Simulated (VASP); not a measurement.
# Geometry relaxation of MoSe2 (part 3 of 4)

The same run, continued: MoSe2 (3 atoms in the cell); Kohn-Sham DFT of a periodic cell, PBE, VASP PAW PBE potentials, recommended, no spin polarisation (VASP 6.6.1); cutoff 600 eV, 7×7×7 k-mesh, fermi-dirac of 0.05 eV. The structure derives from a Materials Project entry. It belongs to a series of runs on one base structure; here: soc = False.

Geometry of the input (Å; fractional positions):
```
1.6601  0.9584  6.8598
-1.6601  0.9584  6.8598
0.0000  -1.9169  6.8598
Mo 0.6668  0.6668  0.6668
Se 0.2531  0.2531  0.2531
Se 0.4138  0.4138  0.4138
```

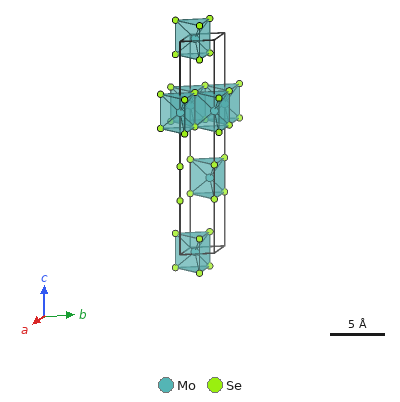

Fig. 1: The structure as given in the input (polyhedral view of the cell 3 times as large as that of the calculation, set on its symmetry axes, seen slightly off an axis; polyhedra are completed across the faces of the cell).

### Parts of OUTCAR, continued
```
  FORCE on cell =-STRESS in cart. coord.  units (eV):
  Direction    XX          YY          ZZ          XY          YZ          ZX
  --------------------------------------------------------------------------------------
  -------------------------------------------------------------------------------------
  Total        0.4319810      0.4319810      1.0619991      0.0000000      0.0000000      0.0000000
  in kB       10.5687114     10.5687114     25.9825350      0.0000000      0.0000000      0.0000000
  external PRESSURE =      15.7066526 kB  Pullay stress =       0.0000000 kB

 VOLUME and BASIS-vectors are now :
 -----------------------------------------------------------------------------
  energy-cutoff  :      600.00
  volume of cell :       65.49
      direct lattice vectors                 reciprocal lattice vectors
     1.660068465  0.958440975  6.859786385     0.301192397  0.173893511  0.048592378
    -1.660068465  0.958440975  6.859786385    -0.301192397  0.173893511  0.048592378
     0.000000000 -1.916881950  6.859786385     0.000000000 -0.347787023  0.048592378

 POSITION                                       TOTAL-FORCE (eV/Angst)
 -----------------------------------------------------------------------------------
      0.00000      0.00000     13.72149         0.000000      0.000000      0.020997
      0.00000      0.00000      5.20786         0.000000     -0.000000     -0.253815
      0.00000      0.00000      8.51666         0.000000      0.000000      0.232818
 -----------------------------------------------------------------------------------
    total drift:                                0.000000      0.000000      0.000050

  FREE ENERGIE OF THE ION-ELECTRON SYSTEM (eV)
  ---------------------------------------------------
  free  energy   TOTEN  =       -19.9765246723 eV

  energy  without entropy=      -19.9765244807  energy(sigma->0) =      -19.97652458

--------------------------------------- Ionic step        2  -------------------------------------------

 number of electron      26.0000000 magnetization

------------------------ aborting loop because EDIFF is reached ----------------------------------------

  FORCE on cell =-STRESS in cart. coord.  units (eV):
  Direction    XX          YY          ZZ          XY          YZ          ZX
  --------------------------------------------------------------------------------------
  -------------------------------------------------------------------------------------
  Total       -0.9868897     -0.9868897     -1.4994784      0.0000000      0.0000000      0.0000000
  in kB      -23.4130968    -23.4130968    -35.5738172      0.0000000      0.0000000      0.0000000
  external PRESSURE =     -27.4666703 kB  Pullay stress =       0.0000000 kB

 VOLUME and BASIS-vectors are now :
 -----------------------------------------------------------------------------
  energy-cutoff  :      600.00
  volume of cell :       67.53
      direct lattice vectors                 reciprocal lattice vectors
     1.671600358  0.965098916  6.976937030     0.299114557  0.172693870  0.047776457
    -1.671600358  0.965098916  6.976937030    -0.299114557  0.172693870  0.047776457
    -0.000000000 -1.930197833  6.976937030     0.000000000 -0.345387740  0.047776457

 POSITION                                       TOTAL-FORCE (eV/Angst)
 -----------------------------------------------------------------------------------
     -0.00000      0.00000     13.95686         0.000000     -0.000000     -0.016977
     -0.00000      0.00000      5.28435        -0.000000     -0.000000      0.509969
     -0.00000      0.00000      8.67353         0.000000      0.000000     -0.492991
 -----------------------------------------------------------------------------------
    total drift:                               -0.000000      0.000000      0.000123

  FREE ENERGIE OF THE ION-ELECTRON SYSTEM (eV)
  ---------------------------------------------------
  free  energy   TOTEN  =       -19.9652334110 eV

  energy  without entropy=      -19.9652332458  energy(sigma->0) =      -19.96523333

--------------------------------------- Ionic step        3  -------------------------------------------

 number of electron      26.0000000 magnetization

------------------------ aborting loop because EDIFF is reached ----------------------------------------

  FORCE on cell =-STRESS in cart. coord.  units (eV):
  Direction    XX          YY          ZZ          XY          YZ          ZX
  --------------------------------------------------------------------------------------
  -------------------------------------------------------------------------------------
  Total       -0.0958569     -0.0958569      0.1159468      0.0000000      0.0000000      0.0000000
  in kB       -2.3194425     -2.3194425      2.8055564      0.0000000      0.0000000      0.0000000
  external PRESSURE =      -0.6111095 kB  Pullay stress =       0.0000000 kB

 VOLUME and BASIS-vectors are now :
 -----------------------------------------------------------------------------
  energy-cutoff  :      600.00
  volume of cell :       66.21
      direct lattice vectors                 reciprocal lattice vectors
     1.664190632  0.960820909  6.901662822     0.300446349  0.173462781  0.048297540
    -1.664190632  0.960820909  6.901662822    -0.300446349  0.173462781  0.048297540
    -0.000000000 -1.921641819  6.901662822     0.000000000 -0.346925561  0.048297540

 POSITION                                       TOTAL-FORCE (eV/Angst)
 -----------------------------------------------------------------------------------
     -0.00000      0.00000     13.80563        -0.000000     -0.000000      0.006009
     -0.00000      0.00000      5.23512        -0.000000     -0.000000      0.032841
     -0.00000      0.00000      8.57281         0.000000      0.000000     -0.038849
 -----------------------------------------------------------------------------------
    total drift:                               -0.000000      0.000000      0.000253

  FREE ENERGIE OF THE ION-ELECTRON SYSTEM (eV)
  ---------------------------------------------------
  free  energy   TOTEN  =       -19.9818127837 eV

  energy  without entropy=      -19.9818126096  energy(sigma->0) =      -19.98181270

 E-fermi :   5.6712     XC(G=0): -10.0174     alpha+bet :-11.0506

 val. band max:        5.0479819802   @ k =   0.4286   0.4286   0.4286
 cond. band min:       6.3857451297   @ k =  -0.1429   0.1429   0.0000
 fundamental gap:      1.3377631495
 Fermi energy:         5.6712459549

 k-point     1 :       0.0000    0.0000    0.0000
  band No.  band energies     occupation
      1     -55.9034      2.00000
      2     -30.0459      2.00000
      3     -29.8829      2.00000
      4     -29.8829      2.00000
      5      -9.2515      2.00000
      6      -8.1531      2.00000
      7      -0.7010      2.00000
      8       2.8548      2.00000
      9       2.8548      2.00000
     10       3.8120      2.00000
     11       3.8120      2.00000
     12       3.9061      2.00000
     13       4.3550      2.00000
     14       7.7388      0.00000
     15       7.7388      0.00000
     16       8.0085      0.00000
     17       8.0085      0.00000

 k-point     2 :       0.1429    0.0000    0.0000
  band No.  band energies     occupation
      1     -55.8994      2.00000
      2     -30.0365      2.00000
      3     -29.9285      2.00000
      4     -29.8934      2.00000
      5      -8.9838      2.00000
      6      -8.0148      2.00000
      7      -0.3670      2.00000
      8       2.2010      2.00000
      9       2.7347      2.00000
     10       3.1205      2.00000
     11       3.4074      2.00000
     12       4.2561      2.00000
     13       4.4195      2.00000
     14       6.9941      0.00000
     15       7.3907      0.00000
     16       7.6473      0.00000
     17       8.0880      0.00000

 k-point     3 :       0.2857    0.0000   -0.0000
  band No.  band energies     occupation
      1     -55.8904      2.00000
      2     -30.0294      2.00000
      3     -30.0155      2.00000
      4     -29.9169      2.00000
      5      -8.2975      2.00000
      6      -7.6647      2.00000
      7       0.1699      2.00000
      8       1.0855      2.00000
      9       1.4541      2.00000
     10       2.7112      2.00000
     11       3.6717      2.00000
     12       3.7506      2.00000
     13       3.9947      2.00000
     14       6.5423      0.00000
     15       7.0690      0.00000
     16       7.9518      0.00000
     17       8.5731      0.00000

 k-point     4 :       0.4286    0.0000    0.0000
  band No.  band energies     occupation
      1     -55.8832      2.00000
      2     -30.1092      2.00000
      3     -29.9985      2.00000
      4     -29.9357      2.00000
      5      -7.6108      2.00000
      6      -7.3305      2.00000
      7      -0.5168      2.00000
      8       0.4202      2.00000
      9       1.0758      2.00000
     10       2.2701      2.00000
     11       3.2377      2.00000
     12       4.0766      2.00000
     13       4.2570      2.00000
     14       6.8346      0.00000
     15       7.0222      0.00000
     16       8.5415      0.00000
     17       8.7791      0.00000

 k-point     5 :       0.1429    0.1429    0.0000
  band No.  band energies     occupation
      1     -55.8994      2.00000
      2     -30.0366      2.00000
      3     -29.9285      2.00000
      4     -29.8934      2.00000
      5      -8.9783      2.00000
      6      -8.0232      2.00000
      7      -0.3383      2.00000
      8       2.2054      2.00000
      9       2.6997      2.00000
     10       3.1164      2.00000
     11       3.4140      2.00000
     12       4.1400      2.00000
     13       4.5090      2.00000
     14       7.0183      0.00000
     15       7.3905      0.00000
     16       7.6144      0.00000
     17       8.1151      0.00000

 [... the levels of 18 k-points are left out ...]

 k-point    24 :       0.4286    0.2857    0.1429
  band No.  band energies     occupation
      1     -55.8929      2.00000
      2     -30.0213      2.00000
      3     -29.9952      2.00000
      4     -29.9169      2.00000
      5      -8.4586      2.00000
      6      -7.8289      2.00000
      7       0.3705      2.00000
      8       1.3908      2.00000
      9       1.8577      2.00000
     10       2.3547      2.00000
     11       3.3429      2.00000
     12       3.9547      2.00000
     13       4.2887      2.00000
     14       6.6548      0.00000
     15       7.0701      0.00000
     16       7.3271      0.00000
     17       8.6269      0.00000

 [... further k-points ...]

[... ionic steps 4 to 26 ...]

--------------------------------------- Ionic step       27  -------------------------------------------

 number of electron      26.0000000 magnetization

------------------------ aborting loop because EDIFF is reached ----------------------------------------

  FORCE on cell =-STRESS in cart. coord.  units (eV):
  Direction    XX          YY          ZZ          XY          YZ          ZX
  --------------------------------------------------------------------------------------
  -------------------------------------------------------------------------------------
  Total       -0.0162682     -0.0162682      0.0197881     -0.0000000     -0.0000000     -0.0000000
  in kB       -0.3655652     -0.3655652      0.4446599     -0.0000000     -0.0000000     -0.0000000
  external PRESSURE =      -0.0954902 kB  Pullay stress =       0.0000000 kB

 VOLUME and BASIS-vectors are now :
 -----------------------------------------------------------------------------
  energy-cutoff  :      600.00
  volume of cell :       71.30
      direct lattice vectors                 reciprocal lattice vectors
     1.661227769  0.959110300  7.458247382     0.300982207  0.173772158  0.044693252
    -1.661227769  0.959110300  7.458247382    -0.300982207  0.173772158  0.044693252
     0.000000000 -1.918220600  7.458247382     0.000000000 -0.347544316  0.044693252

 POSITION                                       TOTAL-FORCE (eV/Angst)
 -----------------------------------------------------------------------------------
      0.00000      0.00000     14.91851         0.000000      0.000000      0.020268
      0.00000      0.00000      5.79112        -0.000000      0.000000     -0.013912
      0.00000      0.00000      9.13083        -0.000000     -0.000000     -0.006356
 -----------------------------------------------------------------------------------
    total drift:                               -0.000000      0.000000      0.000482

  FREE ENERGIE OF THE ION-ELECTRON SYSTEM (eV)
  ---------------------------------------------------
  free  energy   TOTEN  =       -19.9897203151 eV

  energy  without entropy=      -19.9897202937  energy(sigma->0) =      -19.98972030

--------------------------------------- Ionic step       28  -------------------------------------------

 number of electron      26.0000000 magnetization

------------------------ aborting loop because EDIFF is reached ----------------------------------------

  FORCE on cell =-STRESS in cart. coord.  units (eV):
  Direction    XX          YY          ZZ          XY          YZ          ZX
  --------------------------------------------------------------------------------------
  -------------------------------------------------------------------------------------
  Total        0.0187566      0.0187566      0.0416661      0.0000000     -0.0000000     -0.0000000
  in kB        0.4215748      0.4215748      0.9364903      0.0000000     -0.0000000     -0.0000000
  external PRESSURE =       0.5932133 kB  Pullay stress =       0.0000000 kB

 VOLUME and BASIS-vectors are now :
 -----------------------------------------------------------------------------
  energy-cutoff  :      600.00
  volume of cell :       71.28
      direct lattice vectors                 reciprocal lattice vectors
     1.660893420  0.958917263  7.459614028     0.301042797  0.173807140  0.044685064
    -1.660893420  0.958917263  7.459614028    -0.301042797  0.173807140  0.044685064
     0.000000000 -1.917834526  7.459614028     0.000000000 -0.347614279  0.044685064

 POSITION                                       TOTAL-FORCE (eV/Angst)
 -----------------------------------------------------------------------------------
      0.00000      0.00000     14.92153         0.000000      0.000000      0.008505
      0.00000      0.00000      5.79206        -0.000000     -0.000000     -0.006894
      0.00000      0.00000      9.13233        -0.000000     -0.000000     -0.001611
 -----------------------------------------------------------------------------------
    total drift:                               -0.000000      0.000000     -0.000310

  FREE ENERGIE OF THE ION-ELECTRON SYSTEM (eV)
  ---------------------------------------------------
  free  energy   TOTEN  =       -19.9897273597 eV

  energy  without entropy=      -19.9897273387  energy(sigma->0) =      -19.98972735

--------------------------------------- Ionic step       29  -------------------------------------------

 number of electron      26.0000000 magnetization
```

The PBE cell relaxation behind this (3 atoms in its input) took 30 min of wall time on one MPI rank of Intel Xeon 6975P-C (Granite Rapids). Launch command: `mpirun -np 1 vasp_std > vasp.out`. The host was shared, so the time is rough.
